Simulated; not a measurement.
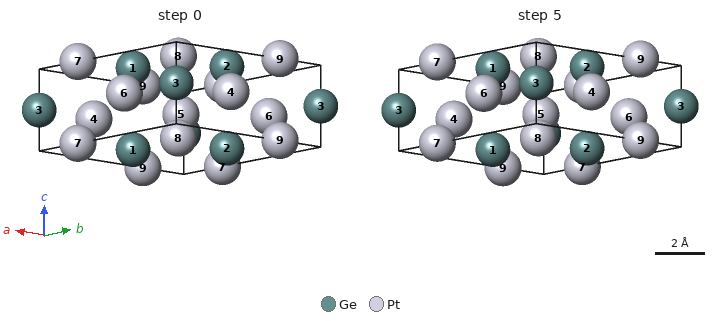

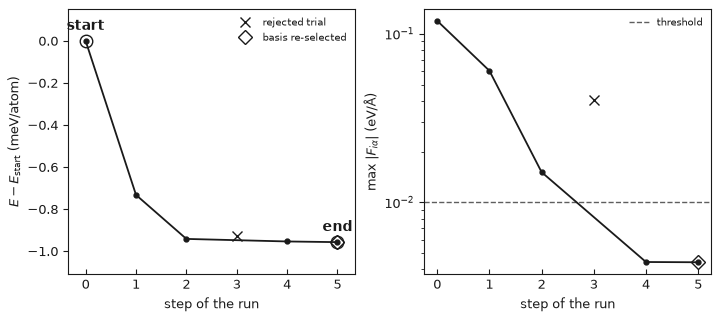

First and last geometry of a relaxation of solid GePt2 (set up in P-62m), with the history of the run. A spheres-only model of the cell of the calculation, seen from a free direction.

Case: volume × 0.97, shape and atoms relaxed.

Method: DFT r2SCAN, scalar-relativistic, plane waves, PAW. (plane-wave cutoff 500 eV; k-point mesh 6 × 6 × 10; occupations gaussian; smearing width 0.1 eV; no spin polarisation; cell relaxed at fixed volume; force threshold 0.01 eV/Å; at most 30 steps)

### What do the curves and the structures tell?

It converged. The largest moves relative to the cell, 0.018 Å, are those of Pt4, Pt5 and Pt6. Pt6 goes along −b. Ge stays in place. The drawn cell changes at constant volume: a = b 6.656 → 6.678 Å (+0.3 %), c 3.521 → 3.498 Å (−0.6 %). Among the contacts that change: Ge3–Pt4 2.519 → 2.545 Å, Ge1–Pt7 2.406 → 2.421 Å, Ge3–Pt7 2.576 → 2.563 Å, Ge1–Pt4 2.729 → 2.721 Å. The space group stays P-62m (No. 189). Over 3 accepted moves (5 points after the start) the energy falls by 1.0 meV per atom. The largest force component goes from 0.12 to 0.0044 eV/Å. The pressure goes from 7.07 to 6.41 GPa. The line search rejected the trial step at point 3 of the run, counted from 0. At 1 point the geometry stayed and the basis and grid were re-selected for the new cell (energy shift of less than 0.05 meV per atom at most each time).

Time and hardware: the r2SCAN fixed-volume relaxation behind this (9 atoms in its input) took 6.7 min on 2 threads of Arm Neoverse V1, with a peak memory of 0.95 GiB. Command: `dft run input.yaml --threads 2 --pin off --max-ram 5120MiB --backend cpu --events-out ev --progress --plain --runs-dir out`. The host was shared, so the time is rough. The program was a development build.
